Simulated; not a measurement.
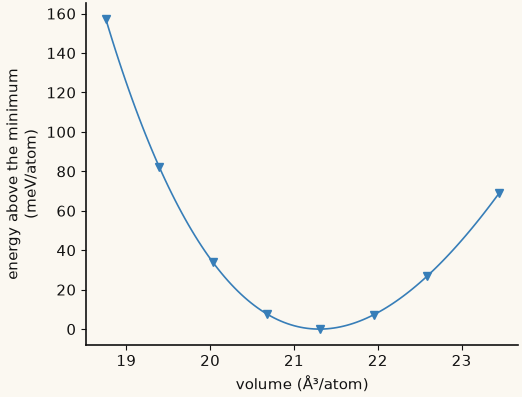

Plotted: energy above the minimum against volume.

Method: third-order Birch-Murnaghan fit to density functional energies at scaled volumes of the given relaxed cell, shape and atoms relaxed at each volume (as far as symmetry leaves them free); energies count from the fitted minimum; plane waves with PAW datasets, Γ-centred k mesh. Level: PBEsol, no spin polarisation.

For which of these solids was it computed?
A. Sn₂Ir, Fm-3m (No. 225)
B. ScPd₃, Pm-3m (No. 221)
C. Se, P3_221 (No. 154)
D. HfW₂, Fd-3m (No. 227)

Answer. A, Sn₂Ir: energy above the minimum from 0.1 meV/atom to 157.4 meV/atom, V0 21.3 Å³/atom, B0 126 GPa. The others give: ScPd₃, energy above the minimum from 0.0 meV/atom to 149.8 meV/atom, V0 15.33 Å³/atom, B0 168 GPa; Se, energy above the minimum from 0.0 meV/atom to 7.6 meV/atom, V0 24.11 Å³/atom, B0 22.6 GPa; HfW₂, energy above the minimum from 0.0 meV/atom to 229.1 meV/atom, V0 17.87 Å³/atom, B0 233 GPa.

For Se, limits of the calculation: a crossing between the sampled k points may be missed; pressure derivative unusual.

Run times: 29 of the runs behind this (inputs of 3 to 6 atoms) needed 1.6 s to 2.2 min of wall time each (median 5.9 s), on one thread of various AMD EPYC, Arm Neoverse and Intel Xeon processors. The hosts were shared, and the program was a development build.
